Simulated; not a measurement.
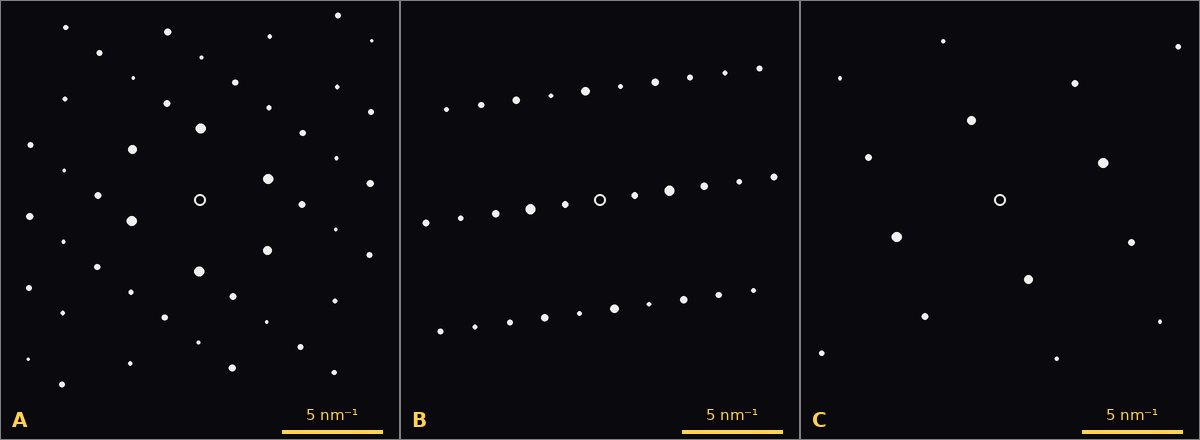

The patterns are kinematic simulations for 300 kV electrons (no multiple scattering; isotropic B = 0.5 Å²).

All three come from As, space group Cmce (No. 64), a = 3.65 Å, b = 11.40 Å, c = 4.75 Å. Structure: the end point of a relaxation with the program, DFT r2SCAN, scalar-relativistic, plane waves, PAW.

Q: Assign the zone axes [001], [010], [110] to A, B and C.

A: A is [110]: rectangular net of 0 0 1 (itself extinct) at d = 4.75 Å and -1 1 0 (itself extinct) at d = 3.47 Å, at 90.0°. B is [001]: rectangular net of 0 2 0 at d = 5.70 Å and 2 0 0 at d = 1.82 Å, at 90.0°. C is [010]: rectangular net of 0 0 2 at d = 2.37 Å and 2 0 0 at d = 1.82 Å, at 90.0°.

The r2SCAN cell relaxation behind this (4 atoms in its input) took 2.1 min (wall time) on one thread (processor not recorded). The program was a development build.
